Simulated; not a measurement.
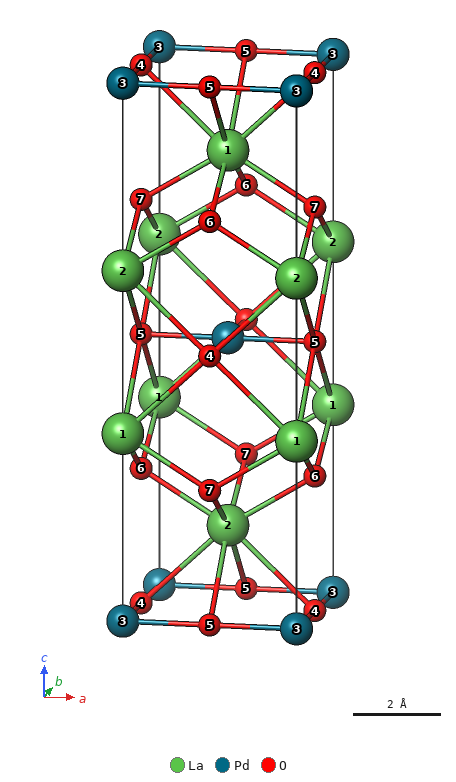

*The structure as given in the input (ball-and-stick view of the cell 2 times as large as that of the calculation, set on its symmetry axes, seen slightly off an axis; atoms are numbered from 1 in the order of the input). An atom can appear more than once, as a periodic image.*

## La₂PdO₄: geometry relaxation (part 1 of 2)

La₂PdO₄ (I4/mmm, 7 atoms in the cell), computed with DFT PBE, scalar-relativistic, plane waves, PAW, no spin polarisation.

The structure derives from an entry of the Crystallography Open Database. Figures and captions count atoms from 1; the log counts them from 0 in places.

### Output
```
basis.fft_grid_basis auto: the FFT boxes are laid along the combinations [[1, 0, 1], [0, 1, 1], [0, 0, 1]] of the cell's own vectors, 4.085, 4.085 and 6.962 Å long. The dense box has 30×30×48 points. Along the cell's own vectors, as sized, it would have 48×48×48, 2.56 times as many. Of the 16 symmetry operations that the crystal satisfies within crystal.symmetry.tolerance (time reversal apart; of a slab, those that keep its plane) the dense box along the cell's own vectors carries 16, and the one as laid loses 12 of those. basis.fft_grid_basis: typed keeps the cell's own vectors: state it where this run's energies or levels are differenced outside the engine with another run's, or held beside a run that keeps those vectors.
Engine: dft, x86_64-unknown-linux-gnu
Pseudopotentials: kind: paw
Pseudopotential: La, paw, valence charge 11, recommended cutoff 420 eV (normal), La.paw
Pseudopotential: Pd, paw, valence charge 18, recommended cutoff 420 eV (normal), Pd.paw
Pseudopotential: O, paw, valence charge 6, recommended cutoff 420 eV (normal), O.paw
Functional definition: PBE
  parameter kappa = 0.804
  parameter beta = 0.06672455060314922
  exchange = pbe_x(kappa = kappa, mu = beta*pi^2/3)
  correlation = pbe_c(beta = beta)
Crystal: 7 atoms, lattice volume = 105.681 Å³
Basis set: ecut = 420 eV, 2073 PW (Γ), FFT grids on a1+a3, a2+a3, a3, exchange–correlation on 60×60×96 points (8 copies of the dense FFT grid, shifted against one another)
Bands: 39, of which v1, the nominal top of the filled ones, is band 32 counted from 1 (31 counted from 0)
Symmetry: 16 space group operations
Space group: I4/mmm (ITA 139), of the structure as read, at distance tolerance 4.7e-5 Å
k-points: 102 of 1000
Non-local potential: La, projectors of the file, l = 0: 3, l = 1: 2, l = 2: 2, l = 3: 3
Non-local potential: Pd, projectors of the file, l = 0: 2, l = 1: 2, l = 2: 2, l = 3: 1
Non-local potential: O, projectors of the file, l = 0: 2, l = 1: 2, l = 2: 1
PAW form: soft (Blöchl's): semilocal exchange-correlation on the pseudo side does not see the compensation charge
PAW one-centre angular grid: La, 590 points (default); XC on 64 Gauss nodes
PAW one-centre angular grid: Pd, 590 points (default); XC on 64 Gauss nodes
PAW one-centre angular grid: O, 110 points (default); XC on 64 Gauss nodes
Initial density: superposition of atomic densities (neutral atoms: chi_scale 0, normalization atom), corrected by the library's trained network
Initial wavefunctions: pseudopotential atomic-orbital guess
Functional: x = pbe(κ = 0.804, μ = 0.2195149727645171), c = pbe(β = 0.06672455060314922)
SCF iter   1: F=—  HF=-21750.821873 eV  |F-HF|=—  |Δ(HF+E_count)|=         —  Δρ=2.65e-3  dr2=3.60e-3  ethr=1.77e-3  ⟨swp⟩=7.2  Hψ=16939  notcnv=0  defer=31
preconditioner: auto → Kerker (q_TF=auto, 2.510 Å⁻¹)  [metal: Δε(μ)=0.003 eV  Ē_g=11.239 eV  σ=0.050 eV  W_gap=0.04  n_scr=32 (ndim 8)  ℏωp=26.0 eV  f_vac=0.006  D(μ)=4.92/eV (n_scr^D=32)]
SCF iter   2: F=—  HF=-21750.822877 eV  |F-HF|=—  |Δ(HF+E_count)|=   1.00e-3  Δρ=1.55e-3  dr2=2.48e-3  ethr=5.63e-6  ⟨swp⟩=2.6  Hψ=8402  notcnv=0  defer=116
SCF iter   3: F=—  HF=-21750.822999 eV  |F-HF|=—  |Δ(HF+E_count)|=   1.22e-4  Δρ=6.84e-4  dr2=4.17e-4  ethr=3.87e-6  ⟨swp⟩=2.2  Hψ=6077  notcnv=0  defer=118
SCF iter   4: F=—  HF=-21750.822914 eV  |F-HF|=—  |Δ(HF+E_count)|=   8.48e-5  Δρ=1.94e-4  dr2=1.93e-4  ethr=6.51e-7  ⟨swp⟩=2.0  Hψ=6694  notcnv=0  defer=118
SCF iter   5: F=—  HF=-21750.822878 eV  |F-HF|=—  |Δ(HF+E_count)|=   3.57e-5  Δρ=1.18e-4  dr2=8.60e-5  ethr=3.01e-7  ⟨swp⟩=1.0  Hψ=3731  notcnv=0  defer=118
SCF iter   6: F=—  HF=-21750.822903 eV  |F-HF|=—  |Δ(HF+E_count)|=   2.46e-5  Δρ=9.82e-5  dr2=1.77e-5  ethr=1.34e-7  ⟨swp⟩=2.3  Hψ=5381  notcnv=0  defer=123
SCF iter   7: F=—  HF=-21750.822899 eV  |F-HF|=—  |Δ(HF+E_count)|=   3.76e-6  Δρ=4.87e-5  dr2=3.77e-6  ethr=2.77e-8  ⟨swp⟩=2.0  Hψ=5633  notcnv=0  defer=128
SCF iter   8: F=—  HF=-21750.822899 eV  |F-HF|=—  |Δ(HF+E_count)|=   5.38e-7  Δρ=1.04e-5  dr2=1.38e-7  ethr=5.89e-9  ⟨swp⟩=2.0  Hψ=5927  notcnv=0  defer=128
SCF iter   9: F=-21750.822899 eV  HF=-21750.822899 eV  |F-HF|=1.01e-8  |Δ(HF+E_count)|=   3.68e-8  Δρ=4.15e-6  dr2=2.84e-8  ethr=1.56e-10  ⟨swp⟩=14.2  Hψ=19606  notcnv=0
SCF 1 converged in 9 iterations: F = -21750.822899 eV  dr2 = 2.84e-8
  greatest PAW one-centre occupation: 0.999 electrons in one spin orbital (limit 2), on the Pd atom at site 2 (counted from 0), in its partial waves of l = 0
relax step   1: F+E_penalty+E_count = -21750.82289872 eV  Δ(F+E_penalty+E_count) = +0.000e0 eV  max|allowed force component| = 2.653e-2 eV/Å  Δτ_max = 0.0000 Å  P = +0.204 GPa  Ω = 105.681 Å³  (9 SCF iters, dr2 threshold 1.00e-7 eV, accepted)
Crystal: 7 atoms, lattice volume = 105.767 Å³
Initial density: handed on by an earlier stage of this run
Initial wavefunctions: those handed on with the density
iter 1 solved again at ethr=3.77e-7 eV; its pass at ethr=3.10e-3 eV (dr2=2.41e-4 eV) is discarded
SCF iter   1: F=—  HF=-21750.822594 eV  |F-HF|=—  |Δ(HF+E_count)|=         —  Δρ=4.74e-4  dr2=2.40e-4  ethr=3.77e-7  ⟨swp⟩=2.0  Hψ=22196  notcnv=0
preconditioner: auto → Kerker (q_TF=auto, 2.509 Å⁻¹)  [metal: Δε(μ)=0.003 eV  Ē_g=11.248 eV  σ=0.050 eV  W_gap=0.03  n_scr=32 (ndim 8)  ℏωp=26.0 eV  f_vac=0.006  D(μ)=4.91/eV (n_scr^D=32)]
SCF iter   2: F=—  HF=-21750.822562 eV  |F-HF|=—  |Δ(HF+E_count)|=   3.19e-5  Δρ=1.84e-4  dr2=4.93e-5  ethr=3.75e-7  ⟨swp⟩=2.0  Hψ=5088  notcnv=0
SCF iter   3: F=—  HF=-21750.822603 eV  |F-HF|=—  |Δ(HF+E_count)|=   4.03e-5  Δρ=8.67e-5  dr2=2.00e-5  ethr=7.70e-8  ⟨swp⟩=1.6  Hψ=5555  notcnv=0
SCF iter   4: F=—  HF=-21750.822599 eV  |F-HF|=—  |Δ(HF+E_count)|=   3.73e-6  Δρ=2.94e-5  dr2=3.08e-6  ethr=3.13e-8  ⟨swp⟩=2.1  Hψ=6019  notcnv=0
SCF iter   5: F=—  HF=-21750.822598 eV  |F-HF|=—  |Δ(HF+E_count)|=   7.75e-7  Δρ=1.46e-5  dr2=5.32e-7  ethr=4.81e-9  ⟨swp⟩=2.2  Hψ=6309  notcnv=0
SCF iter   6: F=-21750.822598 eV  HF=-21750.822598 eV  |F-HF|=4.19e-8  |Δ(HF+E_count)|=   7.77e-8  Δρ=6.78e-6  dr2=8.70e-8  ethr=3.13e-10  ⟨swp⟩=8.4  Hψ=19405  notcnv=0
SCF 2 converged in 6 iterations: F = -21750.822598 eV  dr2 = 8.70e-8
relax step   2: F+E_penalty+E_count = -21750.82259793 eV  Δ(F+E_penalty+E_count) = +3.008e-4 eV  max|allowed force component| = 6.539e-2 eV/Å  Δτ_max = 0.0037 Å  P = -0.051 GPa  Ω = 105.767 Å³  energy of the carried Pulay correction = -2.525e-4 eV  (6 SCF iters, dr2 threshold 2.00e-7 eV, rejected (line search))
Crystal: 7 atoms, lattice volume = 105.769 Å³
iter 1 solved again at ethr=1.92e-7 eV; its pass at ethr=3.10e-3 eV (dr2=1.23e-4 eV) is discarded
SCF iter   1: F=—  HF=-21750.822745 eV  |F-HF|=—  |Δ(HF+E_count)|=         —  Δρ=3.51e-4  dr2=1.28e-4  ethr=1.92e-7  ⟨swp⟩=2.0  Hψ=22082  notcnv=0
preconditioner: auto → Kerker (q_TF=auto, 2.509 Å⁻¹)  [metal: Δε(μ)=0.002 eV  Ē_g=11.250 eV  σ=0.050 eV  W_gap=0.03  n_scr=32 (ndim 8)  ℏωp=26.0 eV  f_vac=0.005  D(μ)=4.91/eV (n_scr^D=32)]
SCF iter   2: F=—  HF=-21750.822728 eV  |F-HF|=—  |Δ(HF+E_count)|=   1.73e-5  Δρ=1.46e-4  dr2=2.74e-5  ethr=1.92e-7  ⟨swp⟩=2.0  Hψ=5053  notcnv=0
SCF iter   3: F=—  HF=-21750.822769 eV  |F-HF|=—  |Δ(HF+E_count)|=   4.13e-5  Δρ=6.80e-5  dr2=9.59e-6  ethr=4.28e-8  ⟨swp⟩=2.4  Hψ=5862  notcnv=0
SCF iter   4: F=—  HF=-21750.822767 eV  |F-HF|=—  |Δ(HF+E_count)|=   2.14e-6  Δρ=2.03e-5  dr2=8.90e-7  ethr=1.50e-8  ⟨swp⟩=2.0  Hψ=6075  notcnv=0
SCF iter   5: F=—  HF=-21750.822766 eV  |F-HF|=—  |Δ(HF+E_count)|=   4.83e-7  Δρ=1.03e-5  dr2=2.28e-7  ethr=1.39e-9  ⟨swp⟩=2.2  Hψ=6296  notcnv=0
SCF iter   6: F=—  HF=-21750.822766 eV  |F-HF|=—  |Δ(HF+E_count)|=   3.20e-8  Δρ=3.95e-6  dr2=5.52e-8  ethr=3.56e-10  ⟨swp⟩=2.5  Hψ=6815  notcnv=0
SCF iter   7: F=—  HF=-21750.822766 eV  |F-HF|=—  |Δ(HF+E_count)|=   3.37e-9  Δρ=1.88e-6  dr2=5.97e-9  ethr=8.62e-11  ⟨swp⟩=2.0  Hψ=6120  notcnv=0
SCF iter   8: F=—  HF=-21750.822766 eV  |F-HF|=—  |Δ(HF+E_count)|=  3.75e-10  Δρ=8.87e-7  dr2=1.34e-9  ethr=9.33e-12  ⟨swp⟩=2.0  Hψ=6732  notcnv=0
SCF iter   9: F=—  HF=-21750.822766 eV  |F-HF|=—  |Δ(HF+E_count)|=  3.64e-12  Δρ=3.06e-7  dr2=9.96e-11  ethr=2.10e-12  ⟨swp⟩=2.0  Hψ=5702  notcnv=0
SCF iter  10: F=-21750.822766 eV  HF=-21750.822766 eV  |F-HF|=7.28e-12  |Δ(HF+E_count)|=  1.46e-11  Δρ=9.92e-8  dr2=1.59e-11  ethr=1.00e-12  ⟨swp⟩=6.1  Hψ=15735  notcnv=0
SCF 3 converged in 10 iterations: F = -21750.822766 eV  dr2 = 1.59e-11
relax step   3: F+E_penalty+E_count = -21750.82276633 eV  Δ(F+E_penalty+E_count) = +1.324e-4 eV  max|allowed force component| = 8.159e-3 eV/Å  Δτ_max = 0.0005 Å  P = +0.055 GPa  Ω = 105.769 Å³  energy of the carried Pulay correction = -2.588e-4 eV  (10 SCF iters, accepted)
Crystal: 7 atoms, lattice volume = 105.780 Å³
iter 1 solved again at ethr=1.02e-8 eV; its pass at ethr=3.10e-3 eV (dr2=6.51e-6 eV) is discarded
SCF iter   1: F=—  HF=-21750.822707 eV  |F-HF|=—  |Δ(HF+E_count)|=         —  Δρ=8.78e-5  dr2=4.66e-6  ethr=1.02e-8  ⟨swp⟩=2.8  Hψ=22345  notcnv=0
preconditioner: auto → Kerker (q_TF=auto, 2.509 Å⁻¹)  [metal: Δε(μ)=0.002 eV  Ē_g=11.247 eV  σ=0.050 eV  W_gap=0.03  n_scr=32 (ndim 8)  ℏωp=26.0 eV  f_vac=0.005  D(μ)=4.91/eV (n_scr^D=32)]
SCF iter   2: F=—  HF=-21750.822752 eV  |F-HF|=—  |Δ(HF+E_count)|=   4.49e-5  Δρ=3.77e-5  dr2=6.96e-7  ethr=7.28e-9  ⟨swp⟩=2.0  Hψ=5843  notcnv=0
SCF iter   3: F=—  HF=-21750.822752 eV  |F-HF|=—  |Δ(HF+E_count)|=   2.57e-8  Δρ=1.36e-5  dr2=1.27e-7  ethr=1.09e-9  ⟨swp⟩=2.4  Hψ=6753  notcnv=0
SCF iter   4: F=—  HF=-21750.822752 eV  |F-HF|=—  |Δ(HF+E_count)|=   2.82e-8  Δρ=3.86e-6  dr2=2.22e-8  ethr=1.98e-10  ⟨swp⟩=2.3  Hψ=6431  notcnv=0
iter 5 did not close the SCF: its close was put off for the readings that it lacked (scf_convergence_deferred on its scf_iter line)
SCF iter   5: F=-21750.822752 eV  HF=-21750.822752 eV  |F-HF|=1.17e-9  |Δ(HF+E_count)|=   4.08e-9  Δρ=1.78e-6  dr2=6.33e-9  ethr=3.47e-11  ⟨swp⟩=2.0  Hψ=5115  notcnv=0
SCF iter   6: F=-21750.822752 eV  HF=-21750.822752 eV  |F-HF|=1.08e-9  |Δ(HF+E_count)|=   1.21e-9  Δρ=6.67e-7  dr2=1.61e-9  ethr=9.89e-12  ⟨swp⟩=2.8  Hψ=13634  notcnv=0
SCF 4 converged in 6 iterations: F = -21750.822752 eV  dr2 = 1.61e-9
relax step   4: F+E_penalty+E_count = -21750.82275207 eV  Δ(F+E_penalty+E_count) = +1.426e-5 eV  max|allowed force component| = 6.275e-4 eV/Å  Δτ_max = 0.0002 Å  P = +0.010 GPa  Ω = 105.780 Å³  energy of the carried Pulay correction = -2.910e-4 eV  (6 SCF iters, dr2 threshold 2.05e-8 eV, accepted)
Initial wavefunctions: pseudopotential atomic-orbital guess (no wavefunctions were taken with the density)
iter 1 solved again at ethr=7.42e-7 eV; its pass at ethr=3.10e-3 eV (dr2=4.75e-4 eV) is discarded
SCF iter   1: F=—  HF=-21750.822975 eV  |F-HF|=—  |Δ(HF+E_count)|=         —  Δρ=3.31e-5  dr2=3.45e-8  ethr=7.42e-7  ⟨swp⟩=3.2  Hψ=27643  notcnv=0  defer=3
eigensolver tolerance schedule: the retry pair's looser diagonalisation over-reported the residual by 13748.54 of it (diagonalisation noise at an unbounded share of the residual, at the tolerance the schedule requests for it); recorded, not acted on — ethr = c·dr2/N_el stays at c = 1.0e-1
preconditioner: auto → Kerker (q_TF=auto, 2.509 Å⁻¹)  [metal: Δε(μ)=0.002 eV  Ē_g=11.248 eV  σ=0.050 eV  W_gap=0.03  n_scr=32 (ndim 8)  ℏωp=26.0 eV  f_vac=0.005  D(μ)=4.91/eV (n_scr^D=32)]
SCF iter   2: F=—  HF=-21750.823026 eV  |F-HF|=—  |Δ(HF+E_count)|=   5.09e-5  Δρ=1.68e-5  dr2=1.00e-8  ethr=5.39e-11  ⟨swp⟩=3.2  Hψ=9171  notcnv=0
SCF iter   3: F=—  HF=-21750.823029 eV  |F-HF|=—  |Δ(HF+E_count)|=   3.09e-6  Δρ=1.79e-6  dr2=9.48e-10  ethr=1.56e-11  ⟨swp⟩=2.0  Hψ=5769  notcnv=0
SCF iter   4: F=—  HF=-21750.823029 eV  |F-HF|=—  |Δ(HF+E_count)|=   2.50e-8  Δρ=2.83e-7  dr2=2.80e-10  ethr=1.48e-12  ⟨swp⟩=2.0  Hψ=6323  notcnv=0
SCF iter   5: F=—  HF=-21750.823029 eV  |F-HF|=—  |Δ(HF+E_count)|=  2.18e-11  Δρ=1.98e-7  dr2=1.39e-10  ethr=1.00e-12  ⟨swp⟩=1.0  Hψ=3978  notcnv=0
SCF iter   6: F=-21750.823029 eV  HF=-21750.823029 eV  |F-HF|=2.18e-11  |Δ(HF+E_count)|=  2.18e-11  Δρ=1.38e-7  dr2=3.74e-11  ethr=1.00e-12  ⟨swp⟩=9.4  Hψ=17254  notcnv=0
SCF 5 converged in 6 iterations: F = -21750.823029 eV  dr2 = 3.74e-11
relax step   5: F+E_penalty+E_count = -21750.82302898 eV  Δ(F+E_penalty+E_count) = -2.769e-4 eV  max|allowed force component| = 6.708e-4 eV/Å  Δτ_max = 0.0000 Å  P = +0.014 GPa  Ω = 105.780 Å³  stress off target by 4.12e-2 GPa  SCF on the basis re-selected at this cell (its energy is not comparable with the rows above)  (6 SCF iters)
```

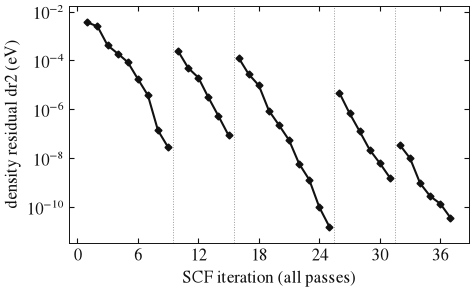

*Convergence of the self-consistent field: density residual dr2 against the SCF iteration. The dotted lines part the SCF passes of the relaxation: geometry steps, rejected trials and re-solves on a re-selected basis.*

The 5 passes take 6 to 10 iterations each, 37 in all.

The PBE cell relaxation behind this (7 atoms in its input) took 12 s of wall time on 8 threads of Intel Xeon 6975P-C (Granite Rapids), with a peak memory of 0.84 GiB. Command: `dft run input.yaml --threads 8 --pin off --max-ram 14336MiB --backend cpu --events-out ev --progress --plain --runs-dir out`. The host was shared with other jobs. The program was a development build.
